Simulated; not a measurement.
**WS2: density, localisation and related maps**

The calculation's input:

```
crystal:
  lattice:
    - [3.1832085602, 0.0, 0.0]
    - [-1.5916042801, 2.7567394786, 0.0]
    - [0.0, 0.0, 23.66876325]
  atoms:
    - { symbol: W, position: [0.6666666667, 0.3333333333, 0.36268246] }
    - { symbol: W, position: [0.3333333333, 0.6666666667, 0.63731754] }
    - { symbol: S, position: [0.6666666667, 0.3333333333, 0.70318389] }
    - { symbol: S, position: [0.3333333333, 0.6666666667, 0.42855817] }
    - { symbol: S, position: [0.6666666667, 0.3333333333, 0.57144183] }
    - { symbol: S, position: [0.3333333333, 0.6666666667, 0.29681611] }
hamiltonian:
  xc: pbesol
  pseudopotentials: { kind: paw }
kpoints:
  mp_grid: { grid: [10, 10, 2] }
scf:
  occupations: { method: fermi_dirac, width: 0.05 }
output:
  forces: true
  stress: true
  eigenvalues: true
  write_density: true
  write_potential: true
  elf: true
  volumetric_format: npy
relax:
  f_tol: 0.01
  max_steps: 40
  cell: { stress_tol: 0.05 }
```

Command:

```sh
dft run input.yaml --threads 2 --pin off --max-ram 5632MiB --backend cpu --events-out ev --progress --plain --runs-dir out
```

Below, planes, directions and counts refer to the conventional cell (a = 3.15 Å, b = 3.15 Å, c = 23.57 Å, α = 90.00°, β = 90.00°, γ = 120.00°).

The fields are those of the relaxed geometry.

Space group P-3m1; a cell that goes back to a database of computed crystals (as listed there, or changed since), not necessarily the ambient phase.

Method: Kohn-Sham DFT of a periodic cell, PBEsol, built-in PAW.

In a PAW calculation such maps are meaningful between the atoms, not at the nuclei.

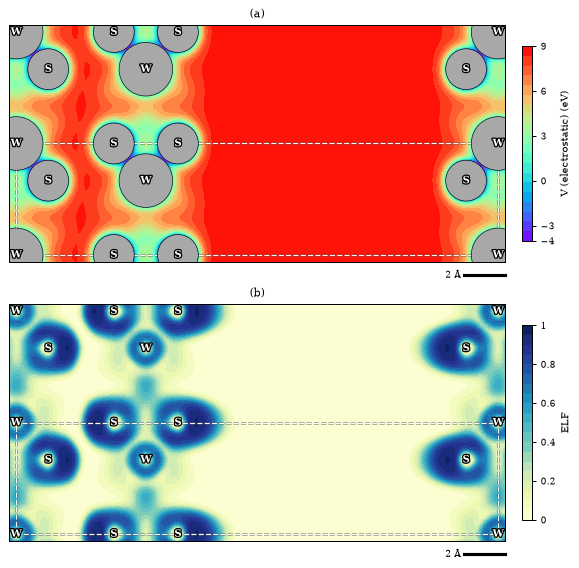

Figure 1. (a) electrostatic potential energy of an electron; (b) electron localisation function on the (110) plane of the conventional cell. Grey discs cover the atomic cores in the potential map.

**Read the bonding off the picture.**

The section cuts through W and S sites.
W–S (2.40 Å): the ELF peaks at about 0.85 in the valence shell of S, 0.8 Å from its nucleus, and is about 0.50 at the midpoint.
The features right at W lie inside the PAW spheres, where the map follows smoothed inner orbitals and isn't to be read closely.
Outside the cores the potential energy rises away from the atoms and is highest about 2.9 Å from the nearest atoms; its zero is arbitrary.

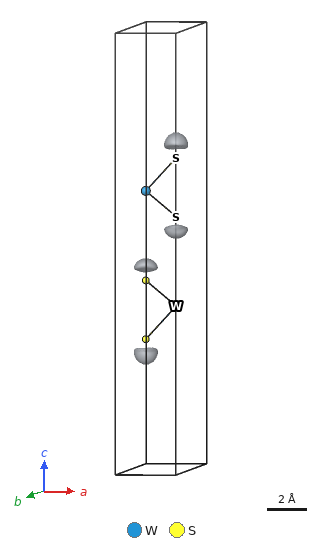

Figure 2. Isosurface of the electron localisation function at 0.9 (grey), seen at an oblique angle. Core shells and regions of very low density are left out. Sticks mark near contacts.

**Describe the localisation domains.**

The ELF exceeds this value in four lobes on S, pointing away from the bonds (lone pairs), counted in one cell of 6 atoms. Regions shared between cells count once.

**Does the calculation give a band gap?**

It is gapped, with a Kohn–Sham gap of 1.6 eV on the k-point mesh, an upper bound to the gap of this method.
